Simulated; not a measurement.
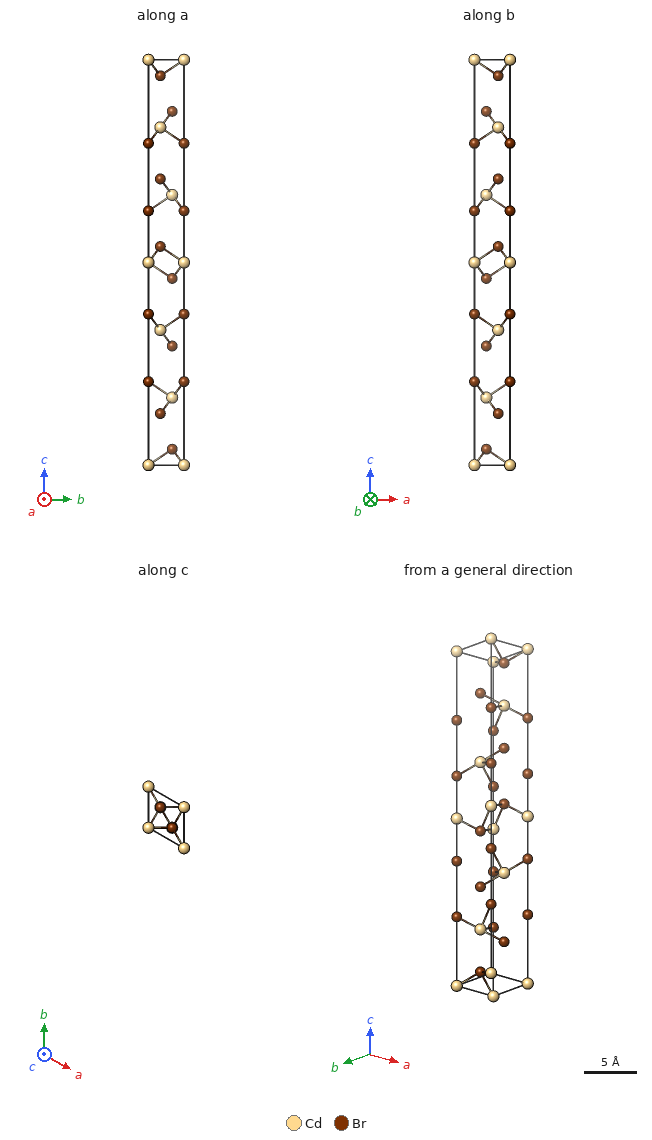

Ball-and-stick drawing of the structure, looking along the a axis, along the b axis, along the c axis and from a general direction. One conventional unit cell is framed, with atoms on its boundary repeated.

Connected in the drawing: Br–Cd up to 3.43 Å (cut-off distances).

> What is the chemical formula?

CdBr2. The cell holds 6 Cd, 12 Br, counting shared atoms by their share.

> To which lattice type does it belong?

Rhombohedral (trigonal R) lattice; the crystal system is trigonal.

> What is the Hermann-Mauguin symbol of the space group?

R-3m (No. 166), with Cd on 3a, Cd on 3b, Br on 6c and Br on 6c.

> What are the neighbours of Br?

Each Br has three Cd in a trigonal pyramidal arrangement at about 2.8 Å.

> What is the topology of the bonding, in broad terms?

The bonds build CdBr2 layers parallel to (001).

The initial geometry was a structure listed in the Materials Project. Earlier steps of the study may have refined or changed the cell and positions. A calculation with the program used it as input.

Run time: a run of the PBEsol single point behind this (6 atoms in its input) took 4.6 s of wall time on 2 threads of Arm Neoverse V2, with a peak memory of 0.5 GiB. The host was shared with other jobs. The program was a development build.
